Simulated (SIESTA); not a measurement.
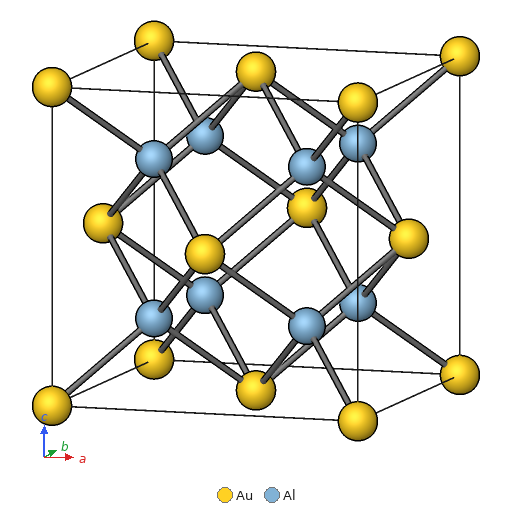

System: Al₂Au, space group Fm-3m (No. 225). The picture shows the conventional cell.

Structure:
```xyz
3
Lattice="0.0000 3.0000 3.0000 3.0000 0.0000 3.0000 3.0000 3.0000 0.0000" Properties=species:S:1:pos:R:3 pbc="T T T"
Au    0.0000    0.0000    0.0000
Al    4.5000    4.5000    4.5000
Al    1.5000    1.5000    1.5000
```

Computed with SIESTA 5.4.2: DFT in numerical atomic orbitals with pseudopotentials, no spin polarisation; energies at scaled volumes of the given cell, shape and fractions fixed, counted from the fit's minimum, third-order Birch-Murnaghan fit. Level: LDA.

k mesh 8×8×8; occupations Fermi–Dirac; smearing width 0.05 eV; potentials PseudoDojo 0.4 standard, converted to PSML, two zetas on semicore shells; program settings basis DZP, mesh cutoff 800 Ry.

Describe the result: the energy and pressure against volume. The volume takes the values 16.92, 17.28, 17.64, 18.00, 18.36, 18.72, 19.08 Å³/atom.

A third-order Birch–Murnaghan fit gives V0 = 17.63 Å³/atom, B0 = 121 GPa and B′ = 5.1. The energy is 11.68 meV/atom at volume 16.92 Å³/atom and 38.47 meV/atom at 19.08 Å³/atom; the lowest computed point is at volume 17.64 Å³/atom (0.00 meV/atom), in a single well. The pressure falls from 5.50 GPa at volume 16.92 Å³/atom to −7.79 GPa at 19.08 Å³/atom, and changes sign near 17.63 Å³/atom.

| volume (Å³/atom) | energy (meV/atom) | pressure (GPa) |
| --- | --- | --- |
| 16.92 | 11.68 | 5.50 |
| 17.28 | 2.72 | 2.55 |
| 17.64 | 0.00 | −0.07 |
| 18.00 | 2.83 | −2.39 |
| 18.36 | 10.58 | −4.44 |
| 18.72 | 22.64 | −6.25 |
| 19.08 | 38.47 | −7.79 |

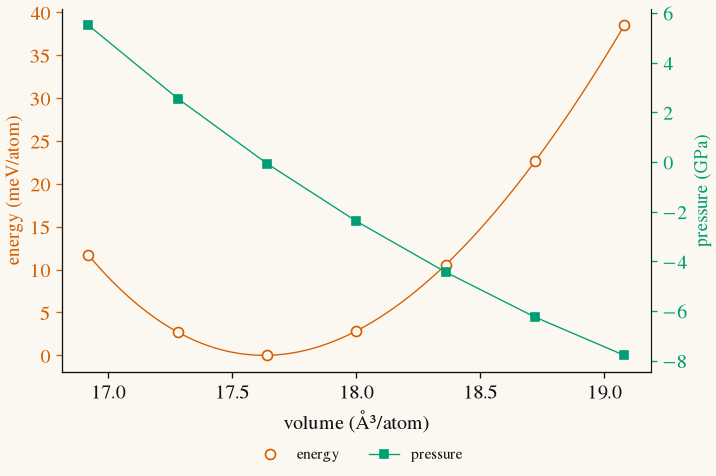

Note: mulliken charges mean little with such far-reaching orbitals; short basis over semicore shells; spin-orbit coupling left out, heavy elements.

Timing: a run of the LDA equation of state behind this (3 atoms in its input) took 13 min of wall time on one thread of Intel Xeon Platinum 8488C (Sapphire Rapids). The host was shared with other jobs.
